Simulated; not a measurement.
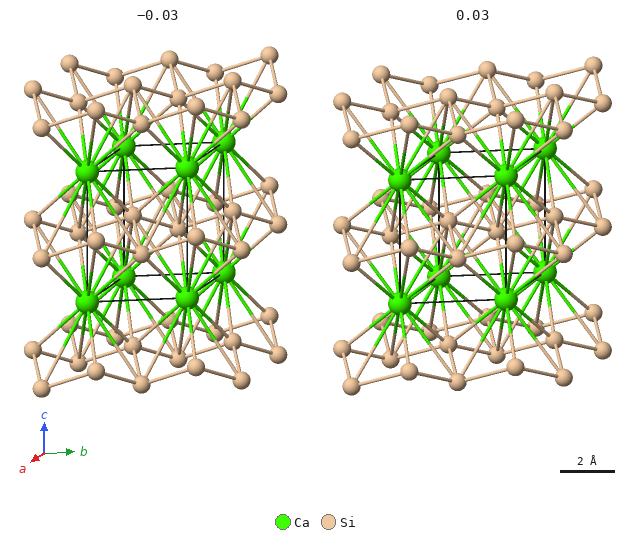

A crystal of CaSi₂ (set up in P-3m1), under biaxial strain in the a–b plane (c and atoms relaxed), with energies (extrapolated to zero smearing) counted from the relaxed crystal, which is the row at zero. The picture shows the first and the last member. A ball-and-stick model of the cell of the calculation, seen slightly off an axis.

Computed with an electronic-structure code: DFT PBE, scalar-relativistic, plane waves, PAW. Set-up: plane-wave cutoff 420 eV; k-point mesh 12 × 12 × 8; occupations gaussian; smearing width 0.1 eV; no spin polarisation; force threshold 0.008 eV/Å.

```json
{"strain": "−0.03", "energy (meV/atom)": "21.24", "a (Å)": "3.777", "c (Å)": "5.061"}
{"strain": "−0.02", "energy (meV/atom)": "9.17", "a (Å)": "3.816", "c (Å)": "5.011"}
{"strain": "−0.01", "energy (meV/atom)": "?", "a (Å)": "?", "c (Å)": "?"}
{"strain": "0.0", "energy (meV/atom)": "0.00", "a (Å)": "3.894", "c (Å)": "4.929"}
{"strain": "0.01", "energy (meV/atom)": "2.59", "a (Å)": "3.933", "c (Å)": "4.901"}
{"strain": "0.02", "energy (meV/atom)": "9.52", "a (Å)": "3.972", "c (Å)": "4.858"}
{"strain": "0.03", "energy (meV/atom)": "19.98", "a (Å)": "4.011", "c (Å)": "4.800"}
```

### Fill in the missing row.

A parabola through three neighbouring rows (−0.03, −0.02, 0.0) gives, with Lagrange weights, (−0.3333)(21.24) + (1.0000)(9.17) + (0.3333)(0.00) = 2.09 meV/atom. The calculation gives 2.09 meV/atom (a = 3.855 Å, c = 4.972 Å). The estimate is right to the digits shown. From the first member to the last: Si–Si 2.357 → 2.455 Å, Ca–Si 3.691 → 3.640 Å, Ca–Si 3.015 → 3.054 Å.

The whole series:

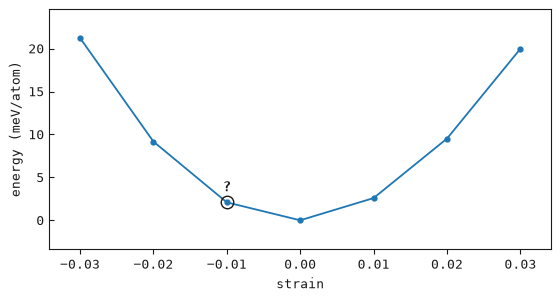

Wall time of the runs with 3 atoms in the input, where recorded: PBE single point, 5 s; PBE cell relaxation (6 runs), 17 to 27 s each. They ran on one thread (processor not recorded). The times give a sense of scale, and aren't a controlled comparison. The program was a development build.
